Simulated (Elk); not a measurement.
System: LuN (space group Fm-3m).

Computed with Elk 11.2.3 (patched build): all-electron LAPW DFT, no spin polarisation; energies at scaled volumes of the given cell, shape and fractions fixed, counted from the fit's minimum, third-order Birch-Murnaghan fit. All runs: no spin polarisation.

- k mesh: 8×8×8
- occupations: Fermi–Dirac
- smearing width: 0.05 eV
- potentials: APW+lo converged

Predict the energy against volume, with one curve for each functional. The cases: BLYP + D3(BJ); BLYP + D4; BLYP + D3; BLYP.

The fitted equilibrium volumes, smallest first, are BLYP + D3(BJ) 13.194, BLYP + D3 13.243, BLYP + D4 13.357, BLYP 13.957 Å³/atom. The fitted bulk moduli, smallest first, are BLYP 161.1, BLYP + D4 172.2, BLYP + D3 175.1, BLYP + D3(BJ) 179.2 GPa.

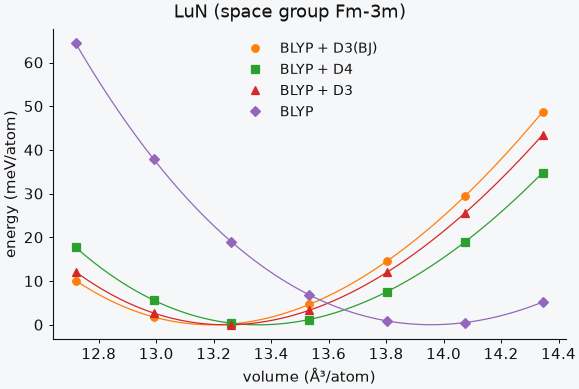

The BLYP+D3(BJ) equation of state behind this (2 atoms in its input) took 5.2 min of wall time on 4 threads of Arm Neoverse N1. The host was shared, so the time is rough.
